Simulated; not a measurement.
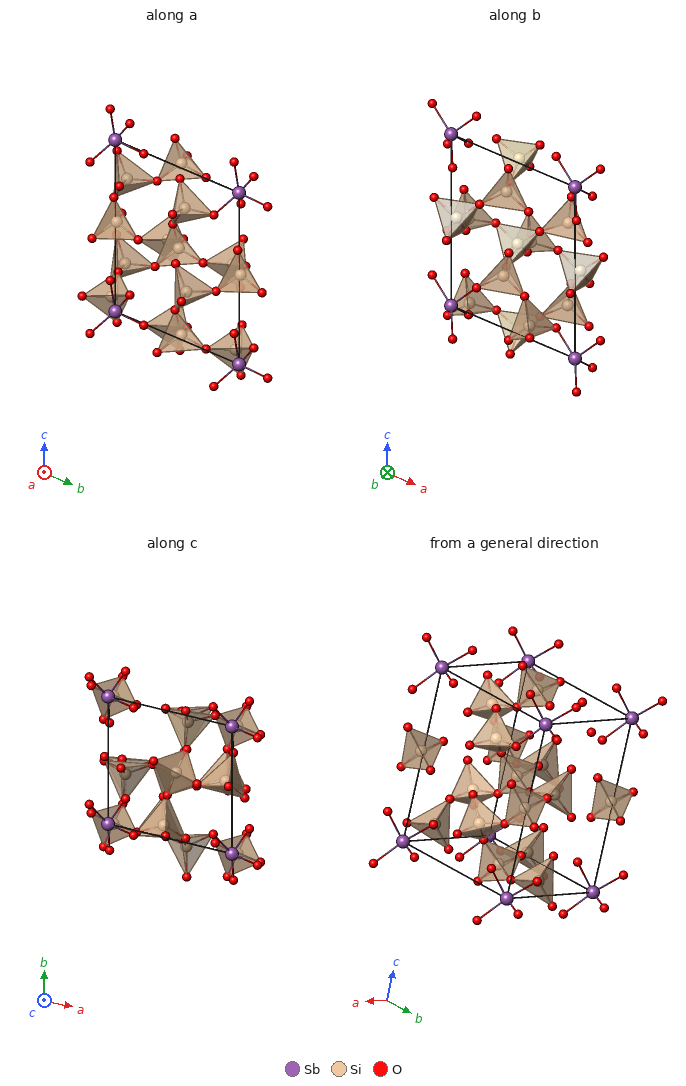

Polyhedral representation of a periodic structure, projected along the a axis, along the b axis, along the c axis and from a general direction. Lines trace the edges of the cell (the run's own, in a reduced setting). A few atoms beyond the faces are included.

The composition is Si₁₁SbO₂₄.

To which atoms is each Sb bonded?

Answer. Each Sb has four O.

What is the coordination of Si?

Answer. Each Si has four O in a tetrahedral arrangement.

Is the bonded network molecular, chain-like, layered or three-dimensional?

Answer. The bonds build a three-dimensional framework.

What polyhedra appear, and what do they share?

Answer. The polyhedra are SiO4 tetrahedra; they share corners.

The structure was taken from a measured structure from the Crystallography Open Database, repeated into a supercell with a point defect put in. The atoms were relaxed in a fixed cell with DFT, PBE, plane-wave PAW, scalar-relativistic.

A run of the calculation behind this (36 atoms in its input) took 20 min of wall time on 4 threads of Arm Neoverse V1, with a peak memory of 3 GiB. The host was shared, and the program was a development build.
